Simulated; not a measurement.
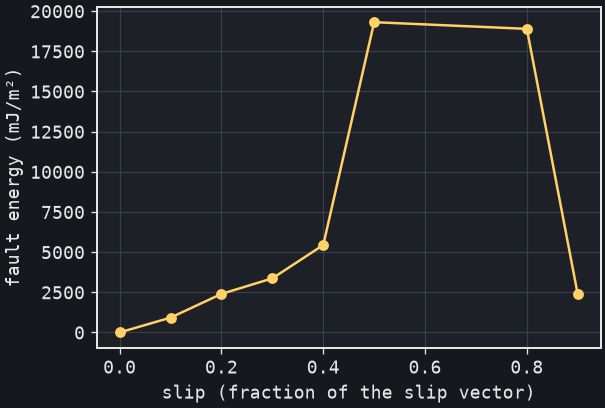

The figure shows the fault energy against slip for Ga₂O₃, space group R-3c (No. 167).

Structure:
```yaml
crystal:
  lattice:
    - [-4.98460, 0.00000, 0.00000]
    - [-2.49230, -4.31679, 0.00000]
    - [-2.49230, -1.43893, 8.96133]
  atoms:
    - { symbol: Ga, position: [0.32230, 0.32230, 0.95405] }
    - { symbol: Ga, position: [0.82230, 0.82230, 0.45405] }
    - { symbol: Ga, position: [0.42770, 0.42770, 0.63785] }
    - { symbol: Ga, position: [0.92770, 0.92770, 0.13785] }
    - { symbol: Ga, position: [0.17770, 0.17770, 0.38785] }
    - { symbol: Ga, position: [0.67770, 0.67770, 0.88785] }
    - { symbol: Ga, position: [0.07230, 0.07230, 0.70405] }
    - { symbol: Ga, position: [0.57230, 0.57230, 0.20405] }
    - { symbol: O, position: [0.57137, 0.87500, 0.29595] }
    - { symbol: O, position: [0.07137, 0.37500, 0.79595] }
    - { symbol: O, position: [0.17863, 0.57137, 0.29595] }
    - { symbol: O, position: [0.67863, 0.07137, 0.79595] }
    - { symbol: O, position: [0.87500, 0.17863, 0.29595] }
    - { symbol: O, position: [0.37500, 0.67863, 0.79595] }
    - { symbol: O, position: [0.92863, 0.62500, 0.04595] }
    - { symbol: O, position: [0.42863, 0.12500, 0.54595] }
    - { symbol: O, position: [0.32137, 0.92863, 0.04595] }
    - { symbol: O, position: [0.82137, 0.42863, 0.54595] }
    - { symbol: O, position: [0.62500, 0.32137, 0.04595] }
    - { symbol: O, position: [0.12500, 0.82137, 0.54595] }
```

Method: rigid slide of a crystal across a plane by tilting cell vector c, one fault a cell, unrelaxed, by plane-wave density functional theory with PAW datasets, free energies less that of the undisturbed cell; scalar-relativistic. Level: r2SCAN, no spin polarisation.

```csv
setting,value
wave cutoff,500 eV
k mesh,5×5×3
occupations,Gaussian
smearing width,0.05 eV
k shift,"(0, 0, 0) (mesh steps)"
start,relaxed
height of the cut,0 (fraction of cell vector c)
slip vector,"(1, 0) (multiples of cell vectors a and b)"
```

From this curve and the settings, what does the calculation give for the shear traction and gap on the k mesh at the same points?

The shear traction goes from 0 GPa at slip 0.0 to −126 GPa at 0.9, not monotonically, with a high of 534 GPa at 0.5 and a low of −601 GPa at 0.8. The gap on the k mesh stays open and runs from 3.563 eV at slip 0.0 to 3.158 eV at 0.9, with its least value, 2.360 eV, at 0.8.

```
slip (fraction of the slip vector)  shear traction (GPa)  gap on the k mesh (eV)
                               0.0                     0                   3.563
                               0.1                    30                   3.358
                               0.2                    25                   2.964
                               0.3                    18                   2.498
                               0.4                    96                   2.437
                               0.5                   534                   2.399
                               0.8                  -601                   2.360
                               0.9                  -126                   3.158
```

Keep in mind: atoms far too close at some points of the scan; odd k mesh can miss points on the zone edge.

Cost: 8 of the runs behind this (r2SCAN single point; inputs of 20 atoms) took 13 to 36 s of wall time each (median 30 s), on 2 threads of AMD EPYC 9R45 (Zen 5). Launch command: `dft run input.yaml --threads 2 --pin off --max-ram 5120MiB --backend cpu --events-out ev --progress --plain --runs-dir out`. The hosts were shared, and the program was a development build.
